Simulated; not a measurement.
**Single-point calculation, with input and output: WSe2 (part 1 of 2)**

The run: single-point calculation of WSe2 (P6₃/mmc, 6 atoms in the cell). Method and program: DFT LDA+U+J, scalar-relativistic, plane waves, PAW, U = 4 eV, J = 0.9 eV on W atom 1 d; U = 4 eV, J = 0.9 eV on W atom 2 d, spin-polarised.

The structure derives from an entry of the Crystallography Open Database. It belongs to a series of runs on one base structure; here: natural orbitals of the symmetric run, filled by rank. Figures and captions count atoms from 1; the log counts them from 0 in places.

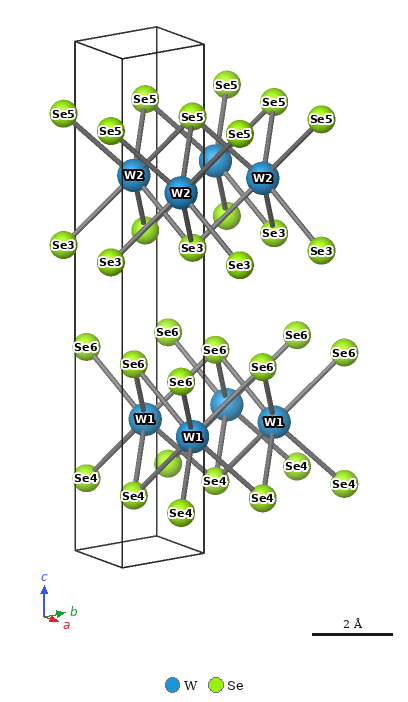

Figure 1. The structure (ball-and-stick view of the cell of the calculation, repeated 2 × 2 × 1, seen slightly off an axis; bonded neighbours outside the cell are drawn too; atoms are numbered from 1 in the order of the input). Near neighbours in the crystal (not all of them lie inside the picture): W has 6 Se at 2.53 Å; Se has 3 W at 2.53 Å.

## Results in brief

| quantity | value |
| --- | --- |
| outcome | converged |
| space group (tolerance 0.01 Å) | P6₃/mmc (194) |
| electrons treated | 92 |
| free energy | −41796.3693 eV |
| Fermi energy | 13.064 eV |
| gap on the k-point mesh | 1.15 eV |
| net moment of the cell | 0.00 μB |
| integrated absolute moment | 0.00 μB |
| pressure | −3.89 GPa |
| largest force (length of the vector) | 0.352 eV/Å |
| hardware | 4 threads of Arm Neoverse V2, 24 GiB of memory available, shared host |
| wall time | 38 s (CPU time 2.5 min) |
| peak memory | 0.72 GiB |

The program warns: starting moments were lost or changed; the typed occupations were not kept; the occupation matrices lower the symmetry. Spin–orbit coupling is left out, which matters for W.

## The input
```yaml
crystal:
  lattice:
    - [3.28999882, 0.0, 0.0]
    - [-1.64499941, 2.84922255, 0.0]
    - [0.0, 0.0, 12.97000144]
  atoms:
    - { symbol: W, position: [0.3333333333, 0.6666666667, 0.25], spin: 2.0 }
    - { symbol: W, position: [0.6666666667, 0.3333333333, 0.75], spin: -2.0 }
    - { symbol: Se, position: [0.3333333333, 0.6666666667, 0.621] }
    - { symbol: Se, position: [0.6666666667, 0.3333333333, 0.121] }
    - { symbol: Se, position: [0.3333333333, 0.6666666667, 0.879] }
    - { symbol: Se, position: [0.6666666667, 0.3333333333, 0.379] }
basis:
  ecutwfc: 420
  ecutrho_ratio: 4
kpoints:
  mp_grid: { grid: [7, 7, 2] }
hamiltonian:
  xc: lda
  hubbard:
    sites:
      - { site: 0, l: d, u: 4.0, j: 0.9, starting_ns: [{ spin: up, occupation_matrix: s0up }, { spin: down, occupation_matrix: s0down }] }
      - { site: 1, l: d, u: 4.0, j: 0.9, starting_ns: [{ spin: up, occupation_matrix: s1up }, { spin: down, occupation_matrix: s1down }] }
    double_counting: amf
    occupation_matrices:
      s0up:
        matrix:
          - [0.97, 0.0, 0.0, 0.0, 0.0]
          - [0.0, 0.02, 0.0, 0.0, 0.0]
          - [0.0, 0.0, 0.02, 0.0, 0.0]
          - [0.0, 0.0, 0.0, 0.02, 0.0]
          - [0.0, 0.0, 0.0, 0.0, 0.97]
      s0down:
        matrix:
          - [0.02, 0.0, 0.0, 0.0, 0.0]
          - [0.0, 0.02, 0.0, 0.0, 0.0]
          - [0.0, 0.0, 0.02, 0.0, 0.0]
          - [0.0, 0.0, 0.0, 0.02, 0.0]
          - [0.0, 0.0, 0.0, 0.0, 0.02]
      s1up:
        matrix:
          - [0.02, 0.0, 0.0, 0.0, 0.0]
          - [0.0, 0.02, 0.0, 0.0, 0.0]
          - [0.0, 0.0, 0.02, 0.0, 0.0]
          - [0.0, 0.0, 0.0, 0.02, 0.0]
          - [0.0, 0.0, 0.0, 0.0, 0.02]
      s1down:
        matrix:
          - [0.97, 0.0, 0.0, 0.0, 0.0]
          - [0.0, 0.02, 0.0, 0.0, 0.0]
          - [0.0, 0.0, 0.02, 0.0, 0.0]
          - [0.0, 0.0, 0.0, 0.02, 0.0]
          - [0.0, 0.0, 0.0, 0.0, 0.97]
    ns_hold: { iters: 10 }
scf:
  occupations: { method: gaussian, width: 0.05 }
  lower_state_search: "off"
  max_iter: 150
output:
  forces: true
  stress: true
  eigenvalues: true
  populations: true
  hubbard: { sites: [{ site: 0, l: d }, { site: 1, l: d }] }
  write_density: true
  write_potential: true
  elf: true
  volumetric_format: npy
magnetization:
  spin_polarized: true
```

Run as:
```bash
dft run input.yaml --threads 4 --pin off --max-ram 6144MiB --backend cpu --events-out ev --progress --plain --runs-dir out
```

## Output
```
Warning: crystal.symmetry: narrowed to the stabiliser of the occupation matrices — unitary ops 12 → 4, anti-unitary 12 → 4; lowered by the specified shells (site 0, l: d), (site 1, l: d); largest admitted image defect 4.4e-16, smallest excluded 7.1e-1 — at a splitting's scale: the group the occupation matrices' own texture admits
W: projections on atomic orbitals take those of the free atom [Kr 4d10 4f14] 5s2 5p6 5d4 6s2, of charge +0.00 (hamiltonian.pseudopotentials.projection_atoms); the dataset's partial waves leave at most 6.5e-5 of an orbital's norm unspanned inside its sphere
Se: projections on atomic orbitals take those of the free atom [Ar] 3d10 4s2 4p4, of charge +0.00 (hamiltonian.pseudopotentials.projection_atoms); the dataset's partial waves leave at most 2.3e-6 of an orbital's norm unspanned inside its sphere
Engine: dft, aarch64-unknown-linux-gnu
Pseudopotentials: kind: paw
Pseudopotential: W, paw, valence charge 14, recommended cutoff 420 eV (normal), W.paw
Pseudopotential: Se, paw, valence charge 16, recommended cutoff 420 eV (normal), Se.paw
Functional definition: SPW92
  exchange = slater_x
  correlation = pw_c
Crystal: 6 atoms, lattice volume = 121.580 Å³
Basis set: ecut = 420 eV, 2419 PW (Γ)
Bands: 58, of which v1, the nominal top of the filled ones, is band 46 counted from 1 (45 counted from 0)
Symmetry: 4 space group operations
k-points: 32 of 98 (time reversal used)
Non-local potential: W, projectors of the file, l = 0: 3, l = 1: 2, l = 2: 2, l = 3: 1
Non-local potential: Se, projectors of the file, l = 0: 2, l = 1: 2, l = 2: 3, l = 3: 1
PAW form: soft (Blöchl's): semilocal exchange-correlation on the pseudo side does not see the compensation charge
PAW frozen core: W, regenerated for the run's functional, and the local potential with it (the file was generated under x = pbe(κ = 0.804, μ = 0.2195149727645171), c = pbe(β = 0.06672455060314922))
PAW frozen core: Se, regenerated for the run's functional, and the local potential with it (the file was generated under x = pbe(κ = 0.804, μ = 0.2195149727645171), c = pbe(β = 0.06672455060314922))
PAW one-centre angular grid: W, 590 points (default); XC on 64 Gauss nodes
PAW one-centre angular grid: Se, 590 points (default); XC on 64 Gauss nodes
Initial density: superposition of atomic densities (chi_scale 0.1, normalization cell)
Starting moments: Σ|m| = 4 μB on 2 of 6 sites
Initial wavefunctions: pseudopotential atomic-orbital guess
Functional: x = slater, c = lda
iter 1 solved again at ethr=2.07e-3 eV; its pass at ethr=3.10e-3 eV (dr2=1.90e0 eV) is discarded
SCF iter   1: F=—  HF=-41793.655481 eV  |F-HF|=—  |Δ(HF+E_count)|=         —  Δρ=5.03e-2 (↑5.03e-2 ↓5.03e-2)  dr2=1.92e0  dr2_m=2.48e0  M=0.000 μB ∫|m|=1.109 μB  β_m=0.30  ethr=2.07e-3  ⟨swp⟩=1.4  Hψ=17729  notcnv=0
preconditioner: auto → Kerker (q_TF=auto, 2.604 Å⁻¹)  [metal: Δε(μ)=0.036 eV  Ē_g=9.944 eV  σ=0.050 eV  W_gap=0.38  n_scr=40 (ndim 8)  ℏωp=20.2 eV  f_vac=0.022  D(μ)=2.30/eV (n_scr^D=6)]
spin=Collinear: Kerker preconditioning applied to the charge; magnetization (m = ρ↑ − ρ↓) channel mixes plain (no charge-response kernel on spin).
SCF iter   2: F=—  HF=-41793.848556 eV  |F-HF|=—  |Δ(HF+E_count)|=   1.93e-1  Δρ=3.69e-2 (↑3.69e-2 ↓3.69e-2)  dr2=1.40e0  dr2_m=1.33e0  M=-0.000 μB ∫|m|=1.074 μB  β_m=0.30  ethr=2.07e-3  ⟨swp⟩=2.0  Hψ=4116  notcnv=0
preconditioner: auto → Resta (q_TF=auto, 2.604 Å⁻¹)  ε∞=5.2  [insulator: Δε(μ)=0.066 eV  Ē_g=9.888 eV  σ=0.050 eV  W_gap=0.64  n_scr=40 (ndim 8)  ℏωp=20.2 eV  f_vac=0.020  D(μ)=1.95/eV (n_scr^D=6)  ε∞_Penn≈5.2]
spin=Collinear: Resta preconditioning applied to the charge; magnetization (m = ρ↑ − ρ↓) channel mixes plain (no charge-response kernel on spin).
SCF iter   3: F=—  HF=-41793.707378 eV  |F-HF|=—  |Δ(HF+E_count)|=   1.41e-1  Δρ=2.58e-2 (↑2.58e-2 ↓2.58e-2)  dr2=1.83e-1  dr2_m=7.31e-1  M=-0.000 μB ∫|m|=1.065 μB  β_m=0.30  ethr=1.52e-3  ⟨swp⟩=2.7  Hψ=5378  notcnv=0  defer=12
SCF iter   4: F=—  HF=-41793.797446 eV  |F-HF|=—  |Δ(HF+E_count)|=   9.01e-2  Δρ=1.94e-2 (↑1.94e-2 ↓1.94e-2)  dr2=2.51e-2  dr2_m=4.16e-1  M=0.000 μB ∫|m|=1.050 μB  β_m=0.30  ethr=1.99e-4  ⟨swp⟩=2.0  Hψ=5148  notcnv=0  defer=280
SCF iter   5: F=—  HF=-41793.868505 eV  |F-HF|=—  |Δ(HF+E_count)|=   7.11e-2  Δρ=1.42e-2 (↑1.42e-2 ↓1.42e-2)  dr2=7.87e-3  dr2_m=2.25e-1  M=-0.001 μB ∫|m|=1.069 μB  β_m=0.30  ethr=2.73e-5  ⟨swp⟩=2.0  Hψ=4614  notcnv=0  defer=288
SCF iter   6: F=—  HF=-41793.907886 eV  |F-HF|=—  |Δ(HF+E_count)|=   3.94e-2  Δρ=1.04e-2 (↑1.04e-2 ↓1.04e-2)  dr2=4.33e-4  dr2_m=1.20e-1  M=0.001 μB ∫|m|=1.091 μB  β_m=0.30  ethr=8.56e-6  ⟨swp⟩=2.0  Hψ=4789  notcnv=0  defer=288
SCF iter   7: F=—  HF=-41793.930351 eV  |F-HF|=—  |Δ(HF+E_count)|=   2.25e-2  Δρ=7.67e-3 (↑7.67e-3 ↓7.61e-3)  dr2=1.80e-4  dr2_m=6.50e-2  M=-0.002 μB ∫|m|=1.110 μB  β_m=0.30  ethr=4.70e-7  ⟨swp⟩=2.0  Hψ=6400  notcnv=0  defer=284
Mixer restart at iter 7: flushing history
spin-set hold released at iteration 7 (site moments contracting): the magnetisation degrees of freedom join the quasi-Newton model from the next iteration; the mixer history was flushed
SCF iter   8: F=—  HF=-41793.942827 eV  |F-HF|=—  |Δ(HF+E_count)|=   1.25e-2  Δρ=5.68e-3 (↑5.63e-3 ↓5.68e-3)  dr2=1.16e-4  dr2_m=3.56e-2  M=0.001 μB ∫|m|=1.125 μB  β_m=0.65  ethr=1.96e-7  ⟨swp⟩=2.0  Hψ=6404  notcnv=0  defer=280
SCF iter   9: F=—  HF=-41793.959944 eV  |F-HF|=—  |Δ(HF+E_count)|=   1.71e-2  Δρ=8.24e-4 (↑8.24e-4 ↓3.90e-4)  dr2=8.57e-3  dr2_m=2.24e-4  M=-0.018 μB ∫|m|=1.180 μB  β_m=0.52  ethr=1.26e-7  ⟨swp⟩=3.1  Hψ=7741  notcnv=0  defer=280
SCF iter  10: F=—  HF=-41793.959473 eV  |F-HF|=—  |Δ(HF+E_count)|=   4.71e-4  Δρ=3.73e-4 (↑3.52e-4 ↓3.73e-4)  dr2=3.65e-5  dr2_m=1.40e-4  M=0.000 μB ∫|m|=1.180 μB  β_m=0.76  ethr=1.26e-7  ⟨swp⟩=2.1  Hψ=5460  notcnv=0  defer=274
SCF iter  11: F=—  HF=-41793.959614 eV  |F-HF|=—  |Δ(HF+E_count)|=   1.41e-4  Δρ=1.25e-4 (↑1.25e-4 ↓1.17e-4)  dr2=1.09e-5  dr2_m=1.49e-5  M=-0.000 μB ∫|m|=1.184 μB  β_m=0.76  ethr=3.97e-8  ⟨swp⟩=2.0  Hψ=6227  notcnv=0  defer=266
Mixer restart at iter 11: flushing history
SCF iter  12: F=—  HF=-41793.978568 eV  |F-HF|=—  |Δ(HF+E_count)|=         —  Δρ=1.46e-4 (↑1.46e-4 ↓1.37e-4)  dr2=1.00e-5  dr2_m=2.02e-5  M=-0.000 μB ∫|m|=1.181 μB  β_m=0.76  ethr=1.19e-8  ⟨swp⟩=2.0  Hψ=4302  notcnv=0  defer=266
SCF iter  13: F=—  HF=-41795.802885 eV  |F-HF|=—  |Δ(HF+E_count)|=    1.82e0  Δρ=4.56e-3 (↑4.56e-3 ↓4.56e-3)  dr2=1.54e-2  dr2_m=1.42e-2  M=0.000 μB ∫|m|=0.788 μB  β_m=0.16  ethr=1.09e-8  ⟨swp⟩=5.5  Hψ=10126  notcnv=0  defer=266
SCF iter  14: F=—  HF=-41795.934300 eV  |F-HF|=—  |Δ(HF+E_count)|=   1.31e-1  Δρ=4.22e-3 (↑4.22e-3 ↓4.22e-3)  dr2=1.24e-2  dr2_m=1.26e-2  M=0.000 μB ∫|m|=0.719 μB  β_m=0.15  ethr=1.09e-8  ⟨swp⟩=3.0  Hψ=8834  notcnv=0  defer=263
SCF iter  15: F=—  HF=-41796.036384 eV  |F-HF|=—  |Δ(HF+E_count)|=   1.02e-1  Δρ=3.97e-3 (↑3.97e-3 ↓3.97e-3)  dr2=1.20e-2  dr2_m=1.12e-2  M=0.000 μB ∫|m|=0.649 μB  β_m=0.58  ethr=1.09e-8  ⟨swp⟩=4.0  Hψ=8257  notcnv=0  defer=263
SCF iter  16: F=—  HF=-41796.317626 eV  |F-HF|=—  |Δ(HF+E_count)|=   2.81e-1  Δρ=1.89e-3 (↑1.88e-3 ↓1.89e-3)  dr2=3.14e-3  dr2_m=3.01e-3  M=0.000 μB ∫|m|=0.315 μB  β_m=0.83  ethr=1.09e-8  ⟨swp⟩=5.1  Hψ=11494  notcnv=0  defer=263
SCF iter  17: F=—  HF=-41796.363389 eV  |F-HF|=—  |Δ(HF+E_count)|=   4.58e-2  Δρ=6.59e-4 (↑6.59e-4 ↓6.59e-4)  dr2=3.34e-4  dr2_m=4.34e-4  M=0.000 μB ∫|m|=0.117 μB  β_m=0.91  ethr=1.09e-8  ⟨swp⟩=4.0  Hψ=11296  notcnv=0  defer=280
SCF iter  18: F=—  HF=-41796.367401 eV  |F-HF|=—  |Δ(HF+E_count)|=   4.01e-3  Δρ=4.33e-4 (↑4.33e-4 ↓4.29e-4)  dr2=6.40e-4  dr2_m=1.51e-4  M=0.000 μB ∫|m|=0.066 μB  β_m=0.96  ethr=1.09e-8  ⟨swp⟩=4.1  Hψ=9172  notcnv=0  defer=282
SCF iter  19: F=—  HF=-41796.369198 eV  |F-HF|=—  |Δ(HF+E_count)|=   1.80e-3  Δρ=1.09e-4 (↑9.84e-5 ↓1.09e-4)  dr2=2.09e-5  dr2_m=9.04e-6  M=0.000 μB ∫|m|=0.014 μB  β_m=0.98  ethr=1.09e-8  ⟨swp⟩=3.8  Hψ=8054  notcnv=0  defer=282
SCF iter  20: F=—  HF=-41796.369268 eV  |F-HF|=—  |Δ(HF+E_count)|=   6.98e-5  Δρ=6.24e-5 (↑6.24e-5 ↓5.57e-5)  dr2=2.48e-5  dr2_m=2.03e-6  M=0.000 μB ∫|m|=0.008 μB  β_m=0.90  ethr=1.09e-8  ⟨swp⟩=2.1  Hψ=6353  notcnv=0  defer=282
SCF iter  21: F=—  HF=-41796.369272 eV  |F-HF|=—  |Δ(HF+E_count)|=   4.80e-6  Δρ=3.84e-5 (↑3.73e-5 ↓3.84e-5)  dr2=7.74e-6  dr2_m=1.03e-6  M=0.000 μB ∫|m|=0.005 μB  β_m=0.95  ethr=1.09e-8  ⟨swp⟩=2.0  Hψ=6246  notcnv=0  defer=282
SCF iter  22: F=—  HF=-41796.369280 eV  |F-HF|=—  |Δ(HF+E_count)|=   8.07e-6  Δρ=1.82e-5 (↑1.82e-5 ↓1.81e-5)  dr2=9.11e-7  dr2_m=2.80e-7  M=0.000 μB ∫|m|=0.003 μB  β_m=0.83  ethr=8.41e-9  ⟨swp⟩=2.0  Hψ=6246  notcnv=0  defer=282
SCF iter  23: F=—  HF=-41796.369282 eV  |F-HF|=—  |Δ(HF+E_count)|=   1.37e-6  Δρ=7.71e-6 (↑7.70e-6 ↓7.71e-6)  dr2=1.45e-8  dr2_m=6.20e-8  M=0.000 μB ∫|m|=0.001 μB  β_m=0.91  ethr=1.09e-10  ⟨swp⟩=13.3  Hψ=27205  notcnv=0
iter 24 did not close the SCF: its close was put off for a magnetic moment that had not settled (scf_convergence_deferred on its scf_iter line)
SCF iter  24: F=-41796.369282 eV  HF=-41796.369282 eV  |F-HF|=2.92e-8  |Δ(HF+E_count)|=   6.10e-7  Δρ=2.62e-6 (↑2.62e-6 ↓2.61e-6)  dr2=8.00e-10  dr2_m=7.39e-9  M=0.000 μB ∫|m|=0.000 μB  β_m=0.96  ethr=1.58e-11  ⟨swp⟩=8.3  Hψ=20759  notcnv=0
iter 25 did not close the SCF: its close was put off for a magnetic moment that had not settled (scf_convergence_deferred on its scf_iter line)
SCF iter  25: F=-41796.369282 eV  HF=-41796.369282 eV  |F-HF|=2.08e-9  |Δ(HF+E_count)|=   7.89e-8  Δρ=7.29e-7 (↑7.19e-7 ↓7.29e-7)  dr2=1.98e-10  dr2_m=5.34e-10  M=0.000 μB ∫|m|=0.000 μB  β_m=0.98  ethr=1.00e-12  ⟨swp⟩=5.0  Hψ=20757  notcnv=0
SCF iter  26: F=-41796.369282 eV  HF=-41796.369282 eV  |F-HF|=5.09e-11  |Δ(HF+E_count)|=   5.21e-9  Δρ=1.46e-7 (↑1.46e-7 ↓1.38e-7)  dr2=1.97e-11  dr2_m=1.49e-11  M=0.000 μB ∫|m|=0.000 μB  ethr=1.00e-12  ⟨swp⟩=5.0  Hψ=18374  notcnv=0
WARN: the starting moments were not kept: the SCF closed with an absolute magnetisation of 1.6e-5 μB, where they sum to 4 μB in size (2 sites). That is at most 0.1 of that sum. Measured as dr2_m measures the in/out step, that magnetisation stands 2.5e-11 eV from none, at or under the dr2_threshold of 1.0e-7 eV: it is no larger than a step whose dr2_m would equal this threshold. The system may hold no moment; this SCF shows only that its start led to no more than that. To try another start: raise the starting moments (crystal.atoms[].spin, magnetization.per_species, magnetization.initial_magnetization, or on a non-collinear deck that types none of these the spinor_matrix: blocks that start its atoms; where the total moment is fixed, keep their sum and leave initial_magnetization as it is; typed ones take the place of any that the run laid by itself, positive ones on a crystal's lanthanoids without a Hubbard term where scf.initial_density.shell_occupations: [] is typed) or, if the notice of its spin-set hold's release reads "site moments contracting" or "site moments show no strong build", lengthen the hold (scf.mixing.spin_hold: { on: { confirm: 4 } }). Each may lead to a state that holds a moment. A second SCF, from the converged charge density, with the starting moments and any scf.initial_density.shell_occupations laid on it anew, would have followed, and was not run: the deck does not ask for one (magnetization.retry_lost_moments is false, the default). To let it run, set magnetization.retry_lost_moments: true and run the deck again, where that key's refused combinations let it; where memory then withholds it, that run's warning says so.
WARN: hamiltonian.hubbard: on 4 of 4 specified blocks the occupation matrix of this SCF's result fails the test of the specified filling. At site 0 ↑ (sites count from 0 in the list of atoms of the cell that this SCF solves) the least filled combination of the orbitals specified full has occupation 0.515, and the fullest combination of the orbitals specified empty has occupation 0.515; the filling counts as kept where the first is at least 0.75 and exceeds the second by more than 0.25. The same holds at site 0 ↓, site 1 ↑, site 1 ↓. The state of this SCF's result may not hold the specified filling, though these bounds can also misjudge a state that does. This warning does not say which state is lower in energy, or whether the specified filling is a self-consistent state at all; see hamiltonian.hubbard.sites[].starting_ns, Limitations, and scf.initial_density.shell_occupations in the input reference
SCF 1 converged in 26 iterations: F = -41796.369282 eV  dr2 = 1.97e-11
  greatest PAW one-centre occupation: 1.000 electrons in one spin orbital (limit 2), on the W atom at site 1 (counted from 0), in its partial waves of l = 0
```
